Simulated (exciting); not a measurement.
**SnP: 6 runs along one coordinate**

System: SnP (2 atoms in the cell).
Method: Kohn-Sham DFT of a periodic cell, PBE, all-electron LAPW+lo, shipped species files, no spin polarisation (exciting sodium).

The 6 runs differ only in the geometry, by an even scaling of the cell at fixed fractional positions. The structure derives from a Materials Project entry.

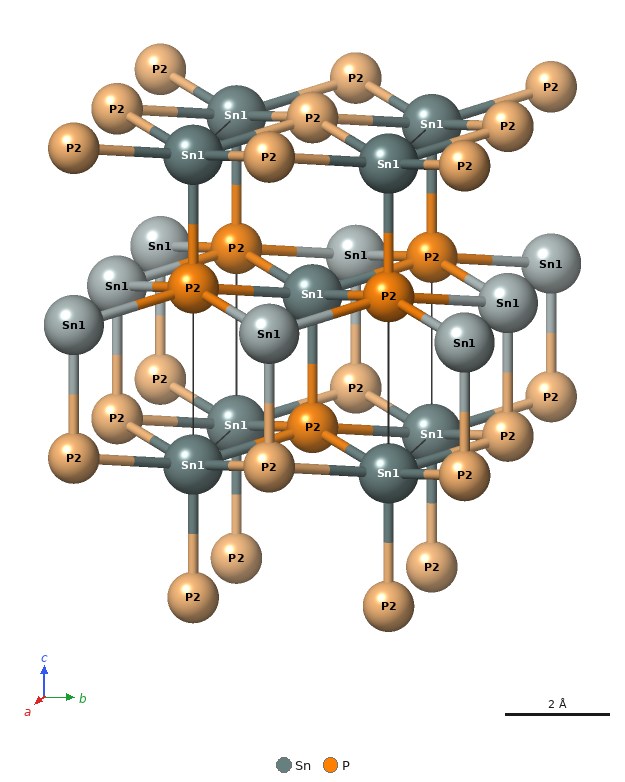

Figure 1. The structure of run 4 (ball-and-stick view of the cell 2 times as large as that of the calculation, set on its symmetry axes, seen slightly off an axis; neighbours outside the cell are drawn fainter; atoms are numbered from 1 in the order of the input).

**Input of run 4**
```
<input>
  <title>SnP</title>
  <structure speciespath="./" tshift="false">
    <crystal scale="1">
      <basevect>-3.652954266684 3.652954266684 5.773380335647</basevect>
      <basevect>3.652954266684 -3.652954266684 5.773380335647</basevect>
      <basevect>3.652954266684 3.652954266684 -5.773380335647</basevect>
    </crystal>
    <species speciesfile="Sn.xml" rmt="2.29">
      <atom coord="0.000608900000 0.000608900000 0.000000000000"/>
    </species>
    <species speciesfile="P.xml" rmt="2">
      <atom coord="0.571392100000 0.571392100000 0.000000000000"/>
    </species>
  </structure>
  <groundstate do="fromscratch" ngridk="10 10 10" rgkmax="7" gmaxvr="14" lmaxapw="10" lmaxmat="10" lmaxvr="8" xctype="GGA_PBE" stype="Fermi Dirac" swidth="0.00183747" nempty="10" ValenceRelativity="iora*" epsengy="1e-06" epspot="1e-06" maxscl="80" outputlevel="normal"/>
</input>
```

Command:
```bash
OMP_NUM_THREADS=1 exciting_smp
```

Run 5 has the same physical settings and fractional positions; its lattice vectors (Å) are:
```
  -1.945613    1.945613    3.074980
   1.945613   -1.945613    3.074980
   1.945613    1.945613   -3.074980
```

**Results, with one run withheld**

| run | volume per atom (Å³) | free energy per atom, from the lowest run given (meV) |
| --- | --- | --- |
| 1 | 21.042 | 35.05 |
| 2 | 21.937 | 7.47 |
| 3 | 22.385 | 1.25 |
| 4 | 22.832 | 0.00 |
| 5 | 23.280 | ? |
| 6 | 23.728 | 6.81 |

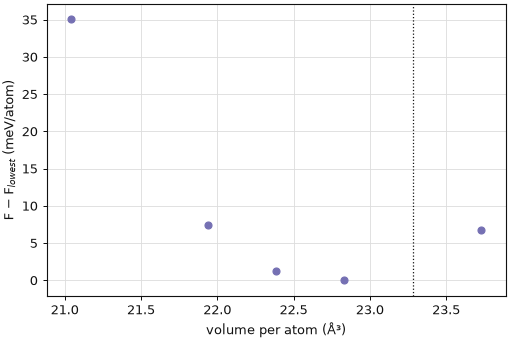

Figure 2. Free energy per atom of the runs given; the dotted line marks run 5.

Fit the runs given and predict run 5.

A cubic polynomial in V^(−2/3) (the Birch–Murnaghan form), fitted to the 5 runs given, misses them by at most 0.23 meV per atom. With x = V^(−2/3) − 0.12601 Å⁻², it reads F = 1.7204 + 2316 x + 7.3592e+05 x² + 1.0533e+07 x³ (meV per atom). At run 5 it gives 1.84 meV per atom, and the run itself gives 1.30. The fit has its minimum at 22.797 Å³ per atom, where V d²F/dV² gives 66.1 GPa. Cell shape and fractional positions are held, so this is the stiffness under even scaling; the relaxed bulk modulus wasn't computed.

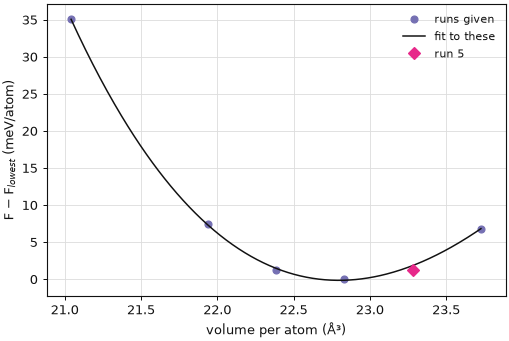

Figure 3. The fit and the withheld run.

**Some lines of the output (run 5)**
```
[...]
 Total energy                               :     -6521.18294906
 DOS at Fermi energy (states/Ha/cell)       :        13.81541914
 Absolute change in total energy   (target) :  0.506341E-05  ( 0.100000E-05)
 Total energy                               :     -6521.18295108
 DOS at Fermi energy (states/Ha/cell)       :        13.81541877
 Absolute change in total energy   (target) :  0.202429E-05  ( 0.100000E-05)
 Total energy                               :     -6521.18295099
 DOS at Fermi energy (states/Ha/cell)       :        13.81541888
 Absolute change in total energy   (target) :  0.938671E-07  ( 0.100000E-05)
 Total energy                               :     -6521.18295080
 DOS at Fermi energy (states/Ha/cell)       :        13.81541893
 Absolute change in total energy   (target) :  0.181854E-06  ( 0.100000E-05)
 Total energy                               :     -6521.18294989
 DOS at Fermi energy (states/Ha/cell)       :        13.81541901
```

Wall-clock times with 2 atoms in the input: PBE equation of state (5 runs), 4.4 to 5.3 min each; PBE single point, 5 min. They ran on one thread of Intel Xeon Platinum 8488C (Sapphire Rapids). The times give a sense of scale, and aren't a controlled comparison. The hosts were shared, so the times are rough.
